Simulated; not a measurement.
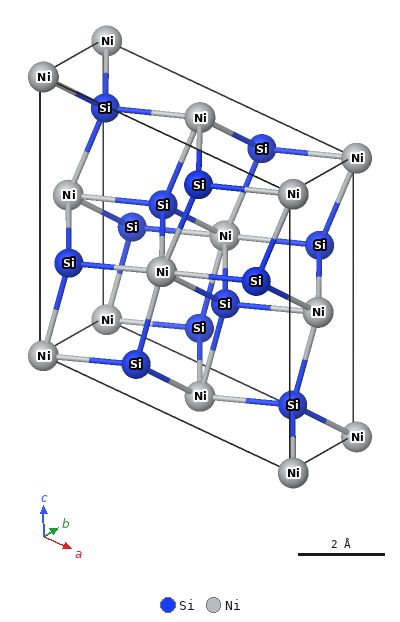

*The structure (ball-and-stick view of the cell 2 times as large as that of the calculation, set on its symmetry axes, seen slightly off an axis). An atom can appear more than once, as a periodic image.*

# Single-point calculation of NiSi₂

- system: NiSi₂ (C2/m, 6 atoms in the cell)
- method: DFT, PBE, plane waves, PAW, no spin polarisation

The structure derives from an entry of the Crystallography Open Database. Some settings of this run were made unusual or wrong on purpose.

The input:
```yaml
crystal:
  lattice:
    - [0.0, -2.7234129054, -2.7234129054]
    - [-2.7234129054, 0.0, -2.7234129054]
    - [2.7234129054, 2.7234129054, -5.4468258107]
  atoms:
    - { symbol: Si, position: [0.1154174805, 0.1441635861, 0.6250014529] }
    - { symbol: Si, position: [0.6345825195, 0.6058364139, 0.1249985471] }
    - { symbol: Si, position: [0.3845825195, 0.3558364139, 0.8749985471] }
    - { symbol: Si, position: [0.8654174805, 0.8941635861, 0.3750014529] }
    - { symbol: Ni, position: [0.4865087326, 0.5269825947, 0.4999999401] }
    - { symbol: Ni, position: [1.0134912674, -0.0269825947, 5.99e-08] }
basis:
  ecutwfc: 420
kpoints:
  mp_grid: { grid: [12, 12, 14] }
hamiltonian:
  xc: pbe
scf:
  occupations: { method: gaussian, width: 0.15 }
  convergence: { dr2_threshold: 1.0e-14 }
  max_iter: 80
output:
  forces: true
  eigenvalues: true
  stress: true
```

Run on 2 threads of Intel Xeon @ 2.70GHz, 189 GiB of memory available, shared host.

Launched with:
```bash
dft run input.yaml --threads 2 --pin off --max-ram 5120MiB --backend cpu --events-out ev --progress --plain --runs-dir out
```

What the program printed:
```
Warning: crystal.symmetry: narrowed to the stabiliser of the k-point mesh — unitary ops 4 → 2; excluded 2 operations that carry a point of the 12×12×14 mesh (shift [0, 0, 0]) off the mesh (the run samples exactly the mesh kpoints.mp_grid names, as under crystal.symmetry.detect: false, and its converged state has the mesh's symmetry, not the crystal's; ε∞, the Born charges and the force constants of a linear response (`dielectric:` by the response, `phonons.method: dfpt`) are averaged over those of the crystal's operations that the state keeps within a tolerance, where `mesh_tensors`, `unaveraged_element` or `gamma_mean_max_change_ev_ang2` stands beside them; a row that `dielectric.field_direction` solves alone is averaged likewise, with nothing beside; a Γ-centred mesh of equal divisions is mapped onto itself by every operation and keeps the whole group, as does a half-shifted one under kpoints.further_shifts: images)
Engine: dft, x86_64-unknown-linux-gnu
Pseudopotentials: kind: paw
Pseudopotential: Si, paw, valence charge 4, recommended cutoff 420 eV (normal), Si.paw
Pseudopotential: Ni, paw, valence charge 18, recommended cutoff 420 eV (normal), Ni.paw
Functional definition: PBE
  parameter kappa = 0.804
  parameter beta = 0.06672455060314922
  exchange = pbe_x(kappa = kappa, mu = beta*pi^2/3)
  correlation = pbe_c(beta = beta)
Crystal: 6 atoms, lattice volume = 80.798 Å³
Basis set: ecut = 420 eV, 1545 PW (Γ), exchange–correlation on 54×54×90 points (8 copies of the dense FFT grid, shifted against one another)
Bands: 32, of which v1, the nominal top of the filled ones, is band 26 counted from 1 (25 counted from 0)
Symmetry: 2 space group operations
k-points: 1012 of 2016
Non-local potential: Si, projectors of the file, l = 0: 2, l = 1: 2, l = 2: 2
Non-local potential: Ni, projectors of the file, l = 0: 3, l = 1: 2, l = 2: 3, l = 3: 1
PAW form: soft (Blöchl's): semilocal exchange-correlation on the pseudo side does not see the compensation charge
PAW one-centre angular grid: Si, 110 points (default); XC on 64 Gauss nodes
PAW one-centre angular grid: Ni, 590 points (default); XC on 64 Gauss nodes
Initial density: superposition of atomic densities (neutral atoms: chi_scale 0, normalization atom), corrected by the library's trained network
Initial wavefunctions: pseudopotential atomic-orbital guess
Functional: x = pbe(κ = 0.804, μ = 0.2195149727645171), c = pbe(β = 0.06672455060314922)
SCF iter   1: F=—  HF=-14224.795446 eV  |F-HF|=—  |Δ(HF+E_count)|=         —  Δρ=9.76e-3  dr2=5.51e-2  ethr=1.77e-3  ⟨swp⟩=5.8  Hψ=140931  notcnv=0
preconditioner: auto → Kerker (q_TF=auto, 2.535 Å⁻¹)  [metal: Δε(μ)=0.001 eV  Ē_g=7.263 eV  σ=0.150 eV  W_gap=0.00  n_scr=28 (ndim 8)  ℏωp=24.8 eV  f_vac=0.000  D(μ)=1.93/eV (n_scr^D=16)]
SCF iter   2: F=—  HF=-14224.790436 eV  |F-HF|=—  |Δ(HF+E_count)|=   5.01e-3  Δρ=3.41e-3  dr2=8.35e-3  ethr=1.06e-4  ⟨swp⟩=1.0  Hψ=40486  notcnv=0
SCF iter   3: F=—  HF=-14224.789584 eV  |F-HF|=—  |Δ(HF+E_count)|=   8.52e-4  Δρ=5.68e-4  dr2=3.28e-4  ethr=1.61e-5  ⟨swp⟩=1.1  Hψ=32535  notcnv=0
SCF iter   4: F=—  HF=-14224.789639 eV  |F-HF|=—  |Δ(HF+E_count)|=   5.49e-5  Δρ=2.30e-4  dr2=4.06e-5  ethr=6.30e-7  ⟨swp⟩=2.1  Hψ=50523  notcnv=0
SCF iter   5: F=—  HF=-14224.789658 eV  |F-HF|=—  |Δ(HF+E_count)|=   1.90e-5  Δρ=6.99e-5  dr2=6.30e-6  ethr=7.80e-8  ⟨swp⟩=2.1  Hψ=42619  notcnv=0
SCF iter   6: F=—  HF=-14224.789662 eV  |F-HF|=—  |Δ(HF+E_count)|=   3.64e-6  Δρ=4.93e-5  dr2=1.26e-6  ethr=1.21e-8  ⟨swp⟩=2.0  Hψ=50551  notcnv=0
SCF iter   7: F=—  HF=-14224.789661 eV  |F-HF|=—  |Δ(HF+E_count)|=   2.53e-7  Δρ=1.58e-5  dr2=2.04e-7  ethr=2.43e-9  ⟨swp⟩=2.0  Hψ=49396  notcnv=0  defer=1
SCF iter   8: F=—  HF=-14224.789661 eV  |F-HF|=—  |Δ(HF+E_count)|=   1.33e-8  Δρ=1.73e-6  dr2=3.10e-9  ethr=3.93e-10  ⟨swp⟩=1.7  Hψ=41260  notcnv=0
SCF iter   9: F=—  HF=-14224.789661 eV  |F-HF|=—  |Δ(HF+E_count)|=  2.36e-11  Δρ=4.85e-7  dr2=1.28e-10  ethr=5.96e-12  ⟨swp⟩=2.1  Hψ=50850  notcnv=0
SCF iter  10: F=—  HF=-14224.789661 eV  |F-HF|=—  |Δ(HF+E_count)|=  9.09e-12  Δρ=1.17e-7  dr2=7.54e-12  ethr=2.45e-13 (applied; sched 1.00e-12)  ⟨swp⟩=2.4  Hψ=51113  notcnv=0  defer=653
SCF iter  11: F=—  HF=-14224.789661 eV  |F-HF|=—  |Δ(HF+E_count)|=  1.82e-12  Δρ=1.32e-8  dr2=1.22e-13  ethr=1.45e-14 (applied; sched 1.00e-12)  ⟨swp⟩=2.5  Hψ=51374  notcnv=0  defer=1008
SCF iter  12: F=-14224.789661 eV  HF=-14224.789661 eV  |F-HF|=1.82e-12  |Δ(HF+E_count)|=  7.28e-12  Δρ=2.14e-9  dr2=3.08e-15  ethr=1.00e-12  ⟨swp⟩=7.9  Hψ=141127  notcnv=0
SCF 1 converged in 12 iterations: F = -14224.789661 eV  dr2 = 3.08e-15
  greatest PAW one-centre occupation: 1.000 electrons in one spin orbital (limit 2), on the Ni atom at site 5 (counted from 0), in its partial waves of l = 1
```

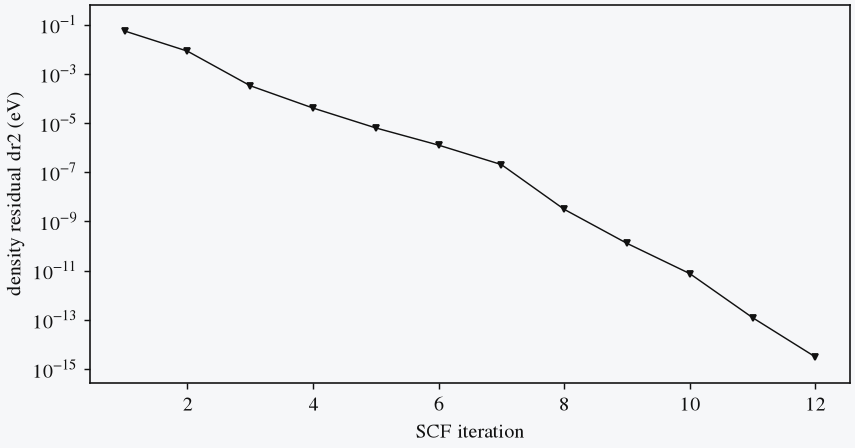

*Convergence of the self-consistent field: density residual dr2 against the SCF iteration.*

The residual falls at every step.

```
SCF converged after 12 iterations
Free energy (F): -14224.789661 eV
Harris-Foulkes:  -14224.789661 eV  (|F-HF|=1.82e-12)
Internal energy: -14224.768199 eV  (E = F + TS)
E sigma→0 (E₀):  -14224.778930 eV
Entropy (-TS):   -0.021462 eV (-3.577 meV/atom)
Fermi energy:    12.869680 eV
--- Per-component energies (eV) ---
  E_band       = -702.988859
  E_kinetic    = 738.351435
  E_local      = -9869.798857  (includes V_loc(G=0)·N_el)
  E_nonlocal   = 1359.532048
  E_hartree    = 4266.326058
  E_xc         = -397.529092
  E_vxc        = -415.610387  (∫ρ·V_xc dr)
  E_paw        = -5303.100555  (= ΣΔE_a)
  E_vpaw       = -1048.116303  (= ΣTr[D̂ρ^β])
  E_aug_tail   = 0.001086  (compensation charges beyond the density's cutoff)
  E_ewald      = -5018.550321
  E_smearing   = -0.021462  (= −TS)
  E_closure    = -0.000000  (closes the sum)
  Σ components = -14224.789661   (vs F -14224.789661, Δ=0.00e0)
--- Forces (eV/Å), atoms counted from 1 ---
  atom   1  Si     0.03088043    -0.02501637     0.02379688
  atom   2  Si    -0.07630202     0.02502798    -0.02613012
  atom   3  Si    -0.03088043     0.02501637    -0.02379688
  atom   4  Si     0.07630202    -0.02502798     0.02613012
  atom   5  Ni     0.14870901    -0.07349873     0.07313680
  atom   6  Ni    -0.14870901     0.07349873    -0.07313680
  max |Σ_I F_I| component: 0.00e0 eV/Å
--- Stress (GPa, compression-positive) ---
       -0.066803      -0.113417       0.109020
       -0.113417      -0.049652      -0.038666
        0.109020      -0.038666      -0.064110
  P = ⅓ Tr σ = -0.0602 GPa (-0.602 kbar)
--- Band table (eV; the first three rows and the last of 1012) ---
  k-point 0: bands = ["-91.6365", "-91.6365", "-52.0348", "-52.0346", "-52.0345", "-52.0343", "-52.0269", "-52.0261", "-0.7748", "2.4092", "2.9920", "7.8252", "7.8314", "7.8459", "8.2441", "8.2445", "9.3068", "9.5052", "9.5081", "9.6619", "9.6914", "11.4750", "11.4940", "12.4343", "14.5257", "14.5725", "14.5964", "14.6240", "14.6632", "14.6681", "14.8373", "15.1871"]
  k-point 1: bands = ["-91.6365", "-91.6365", "-52.0348", "-52.0346", "-52.0345", "-52.0343", "-52.0269", "-52.0261", "-0.7562", "2.1665", "3.2552", "7.8007", "7.8306", "7.8395", "8.2422", "8.2423", "9.3290", "9.5013", "9.5033", "9.6491", "9.6768", "11.5054", "11.5323", "12.4377", "14.2238", "14.3535", "14.4354", "14.6480", "14.6589", "14.6781", "14.9860", "15.3244"]
  k-point 2: bands = ["-91.6365", "-91.6365", "-52.0348", "-52.0346", "-52.0345", "-52.0343", "-52.0269", "-52.0262", "-0.7004", "1.7804", "3.7020", "7.6786", "7.8466", "7.8535", "8.2347", "8.2357", "9.3927", "9.4891", "9.4929", "9.6159", "9.6388", "11.5904", "11.6413", "12.4136", "13.7533", "14.0843", "14.1790", "14.5972", "14.6946", "14.7135", "15.1967", "15.5785"]
  k-point 1011: bands = ["-91.6365", "-91.6365", "-52.0351", "-52.0351", "-52.0347", "-52.0347", "-52.0266", "-52.0264", "2.3070", "2.4570", "4.3207", "4.4771", "6.9781", "7.1220", "8.1534", "8.2645", "8.3465", "8.3487", "9.4775", "9.4880", "9.6172", "9.6370", "10.3177", "10.3683", "10.4983", "10.6053", "13.1718", "13.1825", "16.4972", "16.6486", "17.0231", "17.1112"]
```

Outcome:

```tsv
quantity	value
outcome	converged
space group (tolerance 0.01 Å)	C2/m (12)
electrons treated	52
free energy	−14224.7897 eV
Fermi energy	12.870 eV
gap on the k-point mesh	none (metallic)
pressure	−0.06 GPa
largest force (length of the vector)	0.181 eV/Å
wall time	1.8 min (CPU time 3.5 min)
peak memory	1.8 GiB
```

Remarks:

A setting was made wrong on purpose: an extremely tight threshold (`scf.convergence.dr2_threshold`). The threshold was met all the same, at the cost of more iterations. Warnings of the run: the k-point mesh lowers the symmetry that the run can use.
